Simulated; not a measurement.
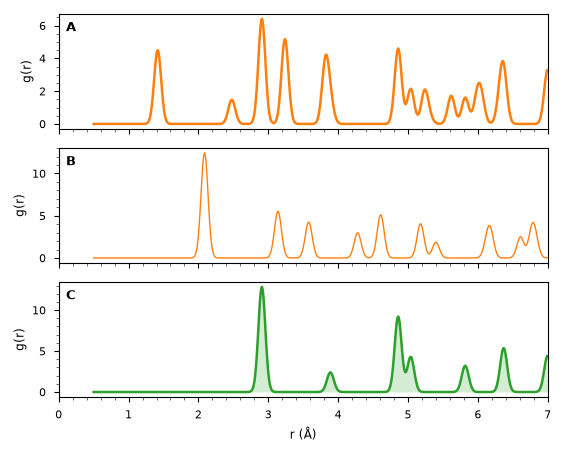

Calculated partial radial distribution functions of WN₂, each distance broadened by a Gaussian of σ = 0.05 Å. Basis of the simulation: the input geometry of an electronic-structure calculation (not necessarily at equilibrium).

```xyz
3
Lattice="2.9100 0.0000 0.0000 -1.4550 2.5202 0.0000 0.0000 0.0000 3.8928" Properties=species:S:1:pos:R:3 pbc="T T T"
W     1.4550    0.8401    1.9464
N     0.0000    0.0000    3.1845
N     0.0000    0.0000    0.7083
```

Assign each lettered curve to its atom pair.

panel A is N–N (first distance 1.42 Å); panel B is W–N (first distance 2.09 Å); panel C is W–W (first distance 2.91 Å).

Give the first two coordination shells of each pair (distances closer than 0.12 Å counted as one shell; neighbours averaged over all atoms of the first element).

```csv
pair,first shell (Å),neighbours in it,second shell (Å),neighbours in the second
N–N,1.42,1 N per N,2.48,1
W–N,2.09,6 N per W,3.14,6
W–W,2.91,6 W per W,3.89,2
```

Cost: the run behind this (3 atoms in its input) took 16 s of wall time on 2 threads of Arm Neoverse V1, with a peak memory of 0.29 GiB. The host was shared with other jobs. The program was a development build.
